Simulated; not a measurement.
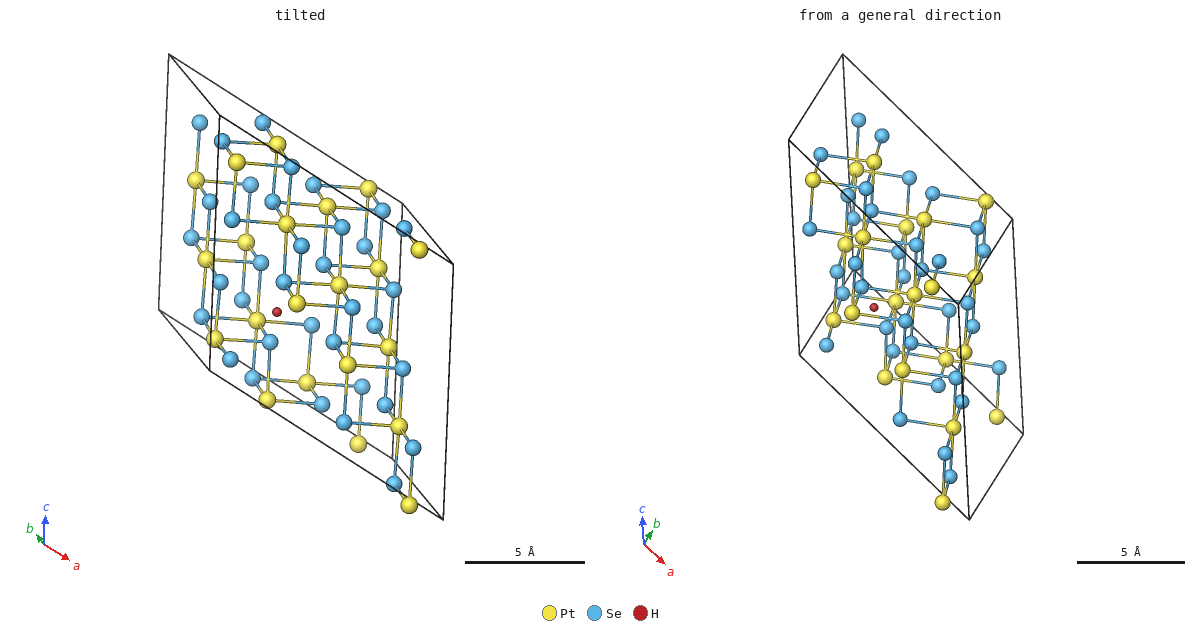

A ball-and-stick rendering, viewed slightly off an axis and from a general direction. The parallelepiped is the supercell. The host is PtSe$_{2}$, in a cell of 48 sites, and the cell carries a charge of +1.

Question: Describe the defect.

Answer: An interstitial hydrogen atom. It has no bonds drawn to it.

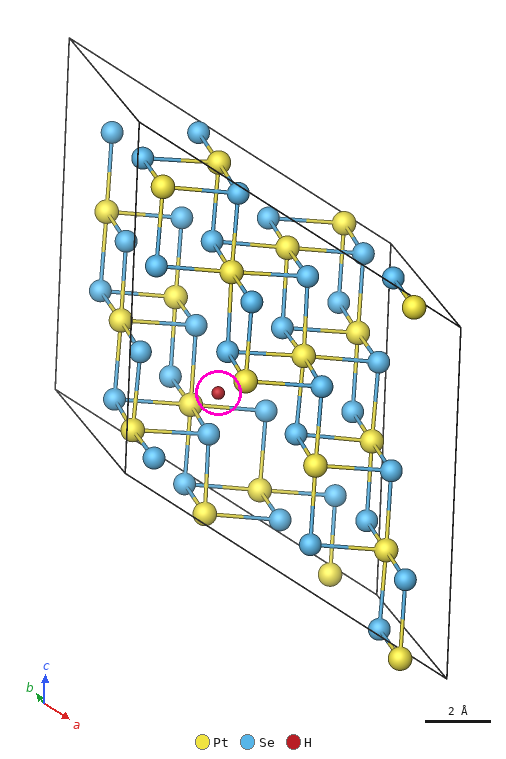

The same cell with a ring at the defect's site.

The atoms were relaxed in the host's cell with the program, DFT PBE, scalar-relativistic, plane waves, PAW.

The PBE relaxation behind this (49 atoms in its input) took 7 min on 4 threads of Arm Neoverse V2, with a peak memory of 7.3 GiB. The machine was shared, and the program was a development build.
